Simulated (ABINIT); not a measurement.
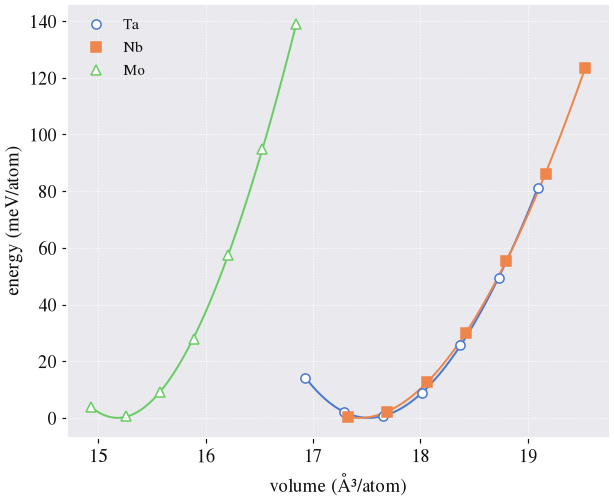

The plot gives the computed energy against volume, with one curve for each element, for Mo, Nb and Ta (all in space group Im-3m (No. 229)).

Method: plane-wave DFT, no spin polarisation; energies at scaled volumes of the given cell, shape and fractions fixed, counted from the fit's minimum, third-order Birch-Murnaghan fit (ABINIT 10.8.3). Level: PBEsol with D4.

| setting | value |
| --- | --- |
| occupations | Fermi–Dirac |
| smearing width | 0.05 eV |
| potentials | JTH PAW PBE v2.0 |

Settings that differ: Ta: wave cutoff 517 eV, k mesh 11×11×11; Nb: wave cutoff 435 eV, k mesh 11×11×11; Mo: wave cutoff 408 eV, k mesh 12×12×12.

### Order the curves by fitted equilibrium volume, smallest first.

Mo 15.181, Nb 17.427, Ta 17.521 Å³/atom.

### Order the curves by fitted bulk modulus, smallest first.

Nb 183.3, Ta 214.9, Mo 299.8 GPa.

Note: pressures at fixed basis lie under the slope of the energies.

Cost: 3 timed runs behind this (PBEsol+D4 equation of state) took 64 to 92 s of wall time each, on one thread of various Arm Neoverse and Intel Xeon processors. The hosts were shared with other jobs.
